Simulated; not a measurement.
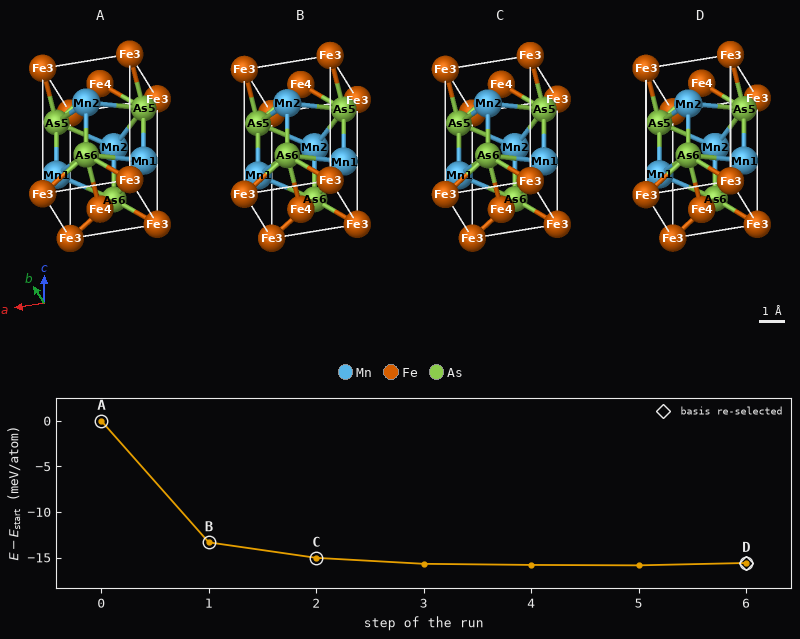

Frames of a relaxation of solid MnFeAs (built on the database type) (coarse preliminary run), marked on the history of the run. The picture is a ball-and-stick view of the cell of the calculation, seen from a free direction.

Case: structure reported for this formula (P4/nmm, No. 129).

Level of theory: DFT PBE, scalar-relativistic, plane waves, PAW.

The input:
```yaml
crystal:
  lattice:
    - [3.7429, 0.0, 0.0]
    - [0.0, 3.7429, 0.0]
    - [0.0, 0.0, 5.9947]
  atoms:
    - { symbol: Mn, position: [0.0, 0.5, 0.3293], spin: 3.54 }
    - { symbol: Mn, position: [0.5, 0.0, 0.6707], spin: 3.54 }
    - { symbol: Fe, position: [0.0, 0.0, 0.0], spin: 0.98 }
    - { symbol: Fe, position: [0.5, 0.5, 0.0], spin: 0.98 }
    - { symbol: As, position: [0.0, 0.5, 0.746] }
    - { symbol: As, position: [0.5, 0.0, 0.254] }
basis:
  ecutwfc: 420
kpoints:
  mp_grid: { grid: [4, 4, 4] }
hamiltonian:
  xc: pbe
scf:
  occupations: { method: gaussian, width: 0.1 }
  lower_state_search: "off"
output:
  forces: true
  stress: true
  eigenvalues: true
  populations: true
magnetization:
  spin_polarized: true
relax:
  adjacent_minimum: "off"
  f_tol: 0.04
  max_steps: 70
  cell: { stress_tol: 0.4 }
```

Run as
```bash
dft run input.yaml --threads 1 --pin off --max-ram 2560MiB --backend cpu --events-out ev --progress --plain --runs-dir out
```

> What happens along the run?

After 5 accepted moves (6 points after the start) the energy has fallen by 15.6 meV per atom. The largest force component goes from 0.3 to 0.022 eV/Å. The pressure goes from −6.17 to −0.09 GPa. The SCF was repeated once at an unchanged geometry on a basis and grid sized afresh for the cell, which shifted the energy by 0.3 meV per atom at most. The largest moves relative to the cell, 0.022 Å, are those of Mn1 and Mn2. Mn1 goes along +c. Largest moves by element: Mn 0.022 Å, As 0.020 Å. Fe stays in place. The volume changes by −5.1 %, with a = b 3.743 → 3.634 Å (−2.9 %), c 5.995 → 6.033 Å (+0.6 %). Near-neighbour distances that change, for instance: Fe3–Fe4 2.647 → 2.570 Å, Mn1–As6 2.685 → 2.610 Å, Mn1–As5 2.498 → 2.472 Å, Fe3–As5 2.413 → 2.390 Å. Among the angles between lasting bonds that change: As5–Fe4–As5 101.7° → 99.0°. The space group stays P4/nmm (No. 129). The run took 60 s on 1 thread of Intel(R) Xeon(R) 6975P-C (Granite Rapids), on a shared host, peak memory 0.54 GiB. Energy changes below include the shifts from bases selected anew. From step 0 to 1: Mn atoms move most (0.02 Å), volume −3.6 %, energy −13.3 meV per atom. From step 1 to 2: volume −1.4 %, energy −1.7 meV per atom. From step 2 to 6: Mn atoms move most (0.03 Å), volume −0.2 %, energy −0.6 meV per atom.

```json
{"step": "0", "E − E(0), meV/atom": "0.00", "largest force component, eV/Å": "0.3033", "pressure, GPa": "-6.17", "volume, Å³/atom": "13.997", "note": ""}
{"step": "1", "E − E(0), meV/atom": "-13.33", "largest force component, eV/Å": "0.0181", "pressure, GPa": "-1.33", "volume, Å³/atom": "13.500", "note": ""}
{"step": "2", "E − E(0), meV/atom": "-15.03", "largest force component, eV/Å": "0.0995", "pressure, GPa": "0.40", "volume, Å³/atom": "13.304", "note": ""}
{"step": "3", "E − E(0), meV/atom": "-15.68", "largest force component, eV/Å": "0.0596", "pressure, GPa": "0.67", "volume, Å³/atom": "13.233", "note": ""}
{"step": "4", "E − E(0), meV/atom": "-15.81", "largest force component, eV/Å": "0.0098", "pressure, GPa": "-0.38", "volume, Å³/atom": "13.298", "note": ""}
{"step": "5", "E − E(0), meV/atom": "-15.85", "largest force component, eV/Å": "0.0219", "pressure, GPa": "-0.10", "volume, Å³/atom": "13.280", "note": ""}
{"step": "6", "E − E(0), meV/atom": "-15.59", "largest force component, eV/Å": "0.0217", "pressure, GPa": "-0.09", "volume, Å³/atom": "13.280", "note": "same geometry, new basis"}
```

Limits of the set-up: the k-point mesh may be coarse for a cell with partly filled bands.
